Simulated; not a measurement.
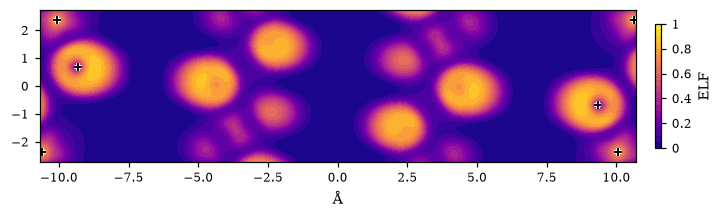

The electron localisation function on a plane through atoms (crosses mark nuclei in the plane).

The calculation used Kohn-Sham DFT of a periodic cell, PBEsol, built-in PAW.

Candidates:
A. NiO2, a = 2.75 Å, b = 2.75 Å, c = 20.50 Å, α = 90.00°, β = 90.00°, γ = 120.00°. Space group R-3m; a cell that goes back to a database of computed crystals (as listed there, or changed since), not necessarily the ambient phase; not relaxed (largest force 0.4 eV/Å); computed pressure about 5 GPa in this cell; the program warned that a starting moment wasn't kept; spin-polarised, but the moments vanished.
B. TiSi2, a = 4.78 Å, b = 8.24 Å, c = 8.53 Å, α = 90.00°, β = 90.00°, γ = 90.00°. Space group Fddd; a cell that goes back to a database of computed crystals (as listed there, or changed since), not necessarily the ambient phase.
C. LaNi2P2, a = 4.09 Å, b = 4.09 Å, c = 9.82 Å, α = 90.00°, β = 90.00°, γ = 90.00°. Space group I4/mmm; not relaxed (largest force 1.0 eV/Å); computed pressure about −12 GPa in this cell; the program warned that a starting moment wasn't kept; spin-polarised, but the moments vanished.

Question: Which system is this?

Answer: Candidate A: NiO2 on the (111) plane of the conventional cell, which holds Ni and O. Ni–O (1.84 Å): the ELF peaks at about 0.85 in the valence shell of O, 0.6 Å from its nucleus, and is about 0.30 at the midpoint.

Wall time of the runs: PBEsol band structure (6 atoms), 19 s on one thread; PBEsol single point (2 runs, 3 to 5 atoms), 21 s each on 1 to 2 threads. They ran on AMD EPYC 7R13 (Zen 3) or Intel Xeon at 2.3 GHz. The times give a sense of scale, and aren't a controlled comparison. The hosts were shared with other jobs. The program was a development build.
